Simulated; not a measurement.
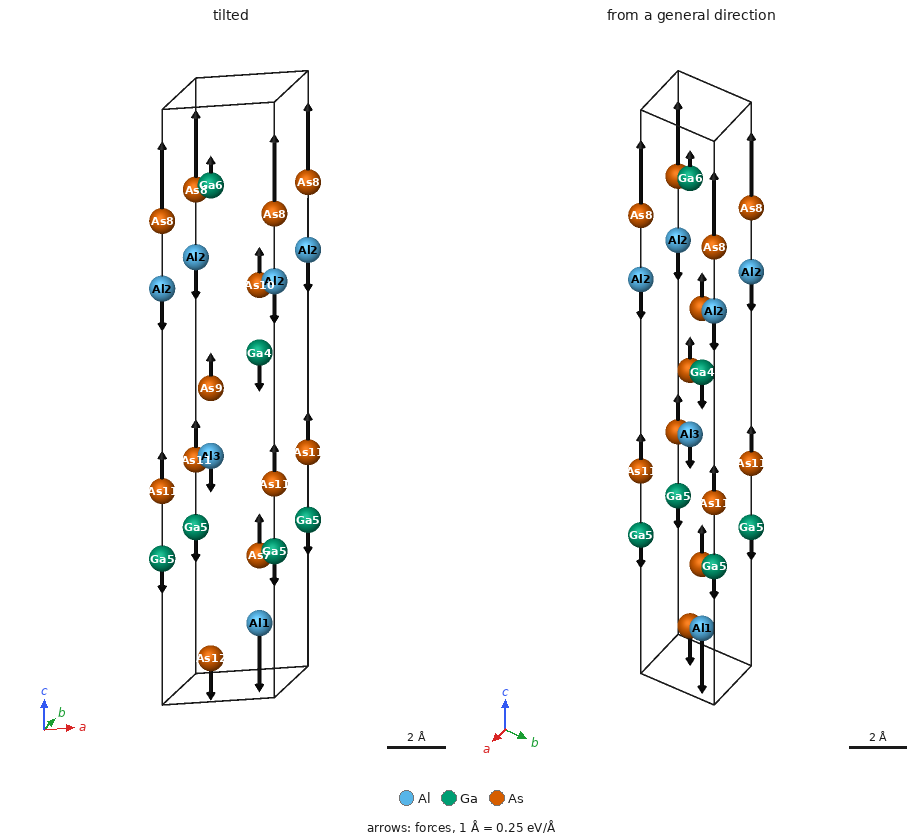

This spheres-only model is shown slightly off an axis and from a general direction. The simulation cell is outlined; an atom on or near a face, edge or corner is repeated at each equivalent position. The arrows are the computed forces on the atoms.

System: AlGaAs$_{2}$. The calculation used DFT r2SCAN, scalar-relativistic, plane waves, PAW, with a 500 eV plane-wave basis, an 8×8×2 k-point mesh, Gaussian smearing of 0.05 eV, no spin polarisation.

Has this structure been optimised to equilibrium?

Answer. No. The atoms still feel forces of up to about 0.62 eV/Å, far above a usual threshold of 0.01 to 0.03 eV/Å.

Find the atom with the largest force.

Answer. As8, about 0.62 eV/Å.

The cell started as a structure listed in the Materials Project. The crystal was then opened or pressed together across a cut. An electronic-structure calculation with the program was run on it.

The r2SCAN single point behind this (12 atoms in its input) needed 28 s (wall time) on 2 threads of Intel Xeon 6975P-C (Granite Rapids), with a peak memory of 1.3 GiB. The host was shared with other jobs. The program was a development build.
